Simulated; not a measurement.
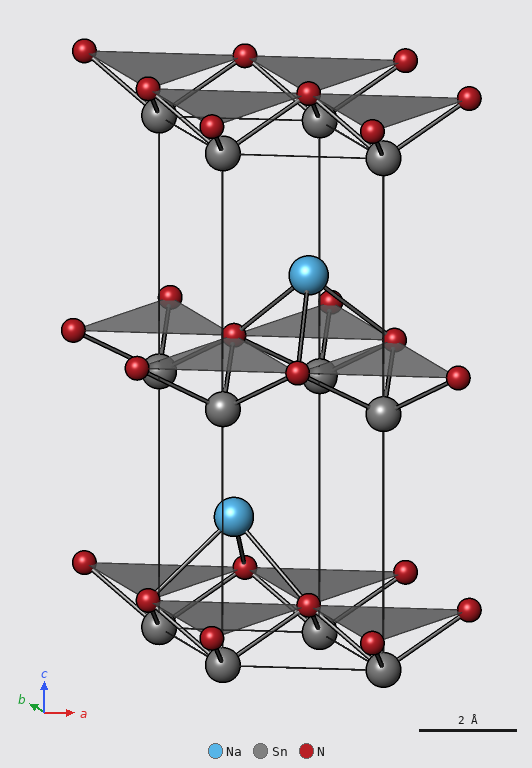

Polyhedral representation of a periodic structure, projected slightly off an axis. The conventional unit cell is outlined; an atom on or near a face, edge or corner is repeated at each equivalent position. Some neighbours outside the box are added.

NaSnN, space group P6_3mc (No. 186), a = 3.367 Å, b = 3.367 Å, c = 11.015 Å, α = 90.00°, β = 90.00°, γ = 120.00°. The structure was taken from a measured structure from the Crystallography Open Database. Earlier steps of the study may have refined or changed the cell and positions. The program was used for an electronic-structure calculation on it.

This one geometry was computed with an electronic-structure code (DFT, plane waves, PAW) at four levels of theory: PBE with spin-orbit coupling, LDA, r2SCAN and PBE.

> Which level gives the highest pressure at this volume, and what does that say about its equilibrium volume?

Highest: PBE with spin-orbit coupling (0.0 GPa) and PBE (0.0 GPa), which points to the largest equilibrium volume. Lowest, with the smallest volume: LDA (-5.1 GPa). Levels within 0.5 GPa of each other can't be told apart.

> How does the band gap change with the level of theory?

LDA: a gap of 0.89 eV, indirect; PBE with spin-orbit coupling: a gap of 0.91 eV, indirect; PBE: a gap of 0.92 eV, indirect; r2SCAN: a gap of 1.33 eV, indirect.

> Collect the results in a table.

| level | cutoff (eV) | k-mesh of the run's cell | gap (eV) | pressure (GPa) |
| --- | --- | --- | --- | --- |
| PBE with spin-orbit coupling | 420 | 9×9×4 | 0.91 | 0.0 |
| LDA | 420 | 9×9×4 | 0.89 | -5.1 |
| r2SCAN | 500 | 9×9×4 | 1.33 | -2.5 |
| PBE | 420 | 9×9×4 | 0.92 | 0.0 |

Gaps are taken on the k-mesh, the band path or extra points of each run.

Wall time of the runs with 6 atoms in the input: PBE single point, 1.8 min; LDA single point, 1.8 min; r2SCAN single point, 2.9 min; PBE single point with spin-orbit coupling, 3.1 min. They ran on one thread of Arm Neoverse V2. Launch command: `dft run input.yaml --threads 1 --pin off --max-ram 2560MiB --backend cpu --events-out ev --progress --plain --runs-dir out`. This isn't a like-for-like benchmark. The hosts were shared, so the times are rough. The program was a development build.
